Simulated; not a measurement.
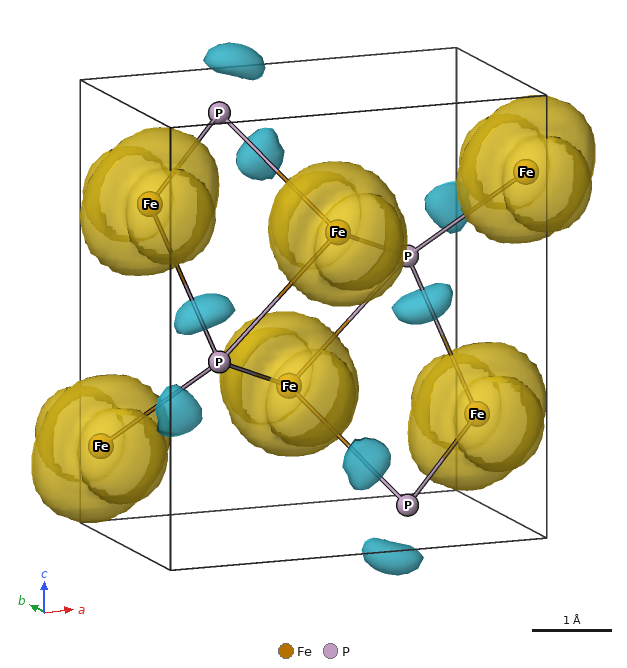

FeP. Isosurfaces of the magnetisation density (up minus down) at +0.02 (yellow) and −0.02 e/Å³ (cyan), seen slightly off an axis. Sticks mark near contacts.

Space group Pnma; not relaxed (largest force 0.3 eV/Å); computed pressure about −9 GPa in this cell; the SCF solution may not be the lowest one; the program warned that another magnetic order may lie lower; spin-polarised.

Computed with DFT r2SCAN, scalar-relativistic, plane waves, PAW.

Core electrons are frozen (PAW), and the valence fields are smoothed inside the atomic spheres.

**Describe the spin distribution.**

The largest spin moments sit on Fe: +0.6 μB (×4) in one cell of 8 atoms: parallel moments (a ferromagnetic arrangement) in this solution. The cell of the calculation (8 atoms) carries 2.1 μB of net spin moment.

Timing: the r2SCAN single point behind this (8 atoms in its input) took 2.9 min of wall time on 2 threads of virtual AMD Turin (Zen 5), with a peak memory of 1.5 GiB. The host was shared, and the program was a development build.
